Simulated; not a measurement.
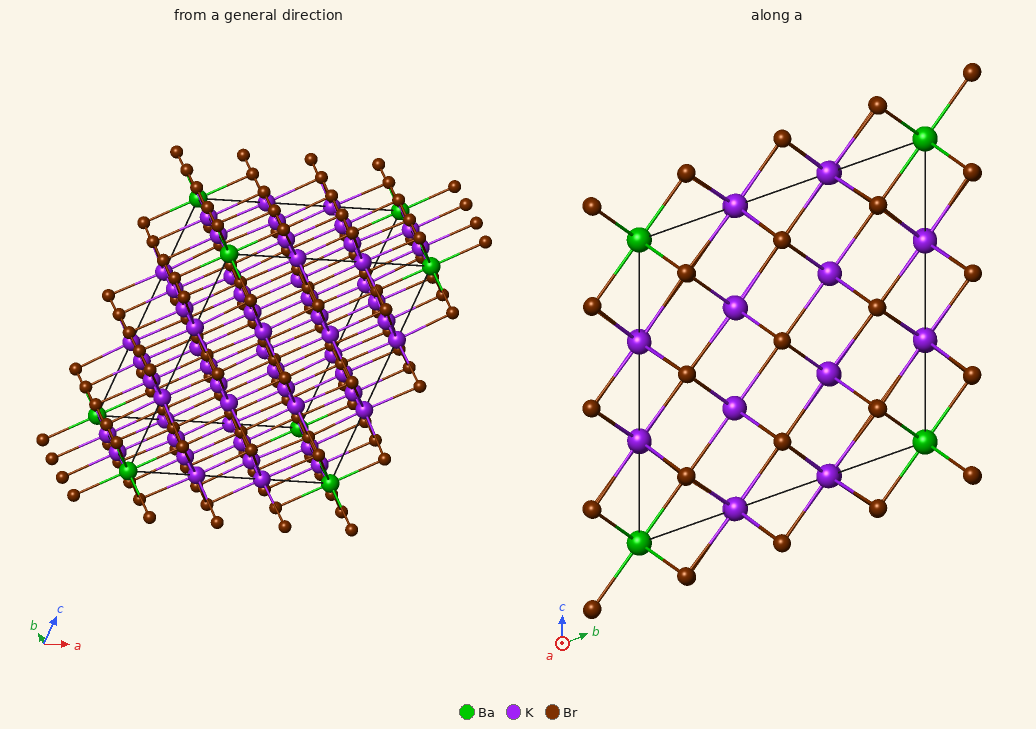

Figure: ball-and-stick view from a general direction and along the a axis. Atoms at the boundary of the simulation cell (the box) are drawn once for each face, edge or corner they touch. Some atoms of the next cells are drawn as well.

The box has a = 14.00 Å, b = 14.00 Å, c = 14.00 Å, α = 60.00°, β = 60.00°, γ = 60.00°.

A stick is drawn for Ba–Br up to 4.35 Å, Br–K up to 4.15 Å (cut-off distances).

The composition is K$_{26}$BaBr$_{27}$.

### To which lattice type does it belong?

Face-centred cubic.

### How is K coordinated?

Six Br in an octahedral arrangement at about 3.3 to 3.4 Å.

### What is Ba bonded to?

Each Ba has six Br in an octahedral arrangement at about 3.2 Å.

### How far does the bonding extend?

The bonds build a three-dimensional framework.

It goes back to a structure as deposited in the Crystallography Open Database, repeated into a supercell with a point defect put in. The atoms were relaxed in a fixed cell with the program, DFT, PBE, plane-wave PAW, scalar-relativistic.

Cost: a run of the calculation behind this (54 atoms in its input) took 3.9 min of wall time on 4 threads of Arm Neoverse V2, with a peak memory of 8.8 GiB. The host was shared, so the time is rough. The program was a development build.
